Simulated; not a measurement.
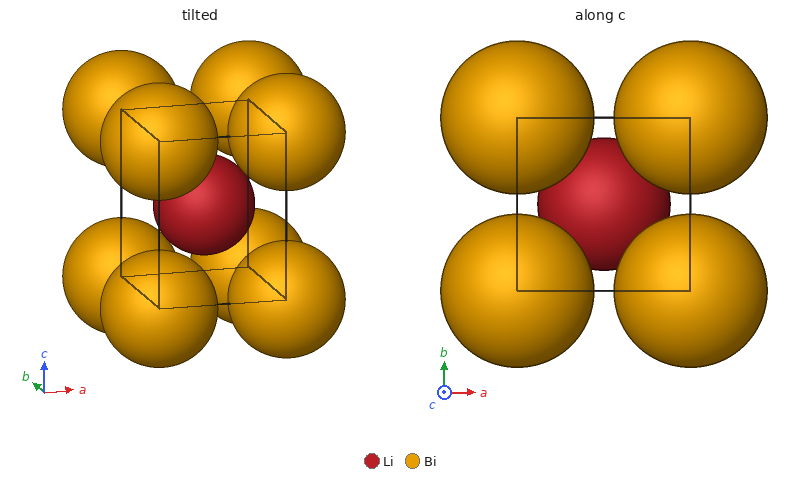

The figure gives a space-filling picture of the atoms, viewed slightly off an axis and along the c axis. The parallelepiped is the conventional unit cell.

LiBi, CuAu (L1₀) type, space group P4/mmm (No. 123), a = 3.321 Å, b = 3.321 Å, c = 4.320 Å, α = 90.00°, β = 90.00°, γ = 90.00°. The cell started as a structure listed in the Materials Project. Earlier steps of the study may have refined or changed the cell and positions. It was the input of a calculation with the program.

This one geometry was computed with an electronic-structure code (DFT, plane waves, PAW) at three levels of theory: r2SCAN, PBE and PBEsol.

> Which level gives the highest pressure at this volume, and what does that say about its equilibrium volume?

Highest: r2SCAN (0.2 GPa) and PBE (0.7 GPa), which points to the largest equilibrium volume. Lowest, with the smallest volume: PBEsol (-0.9 GPa). Levels within 0.5 GPa of each other can't be told apart.

> How does the band gap change with the level of theory?

All levels give a metal.

> Collect the results in a table.

| level | cutoff (eV) | k-mesh of the run's cell | gap (eV) | pressure (GPa) |
| --- | --- | --- | --- | --- |
| r2SCAN | 500 | 14×14×12 | metal | 0.2 |
| PBE | 420 | 14×14×12 | metal | 0.7 |
| PBEsol | 420 | 14×14×12 | metal | -0.9 |

Gaps are taken on the k-mesh or band path of each run.

Wall time of the runs with 2 atoms in the input: PBEsol single point, 7.6 s; PBE single point, 8.3 s; r2SCAN single point, 20 s. They ran on one thread (processor not recorded). This isn't a like-for-like benchmark. The program was a development build.
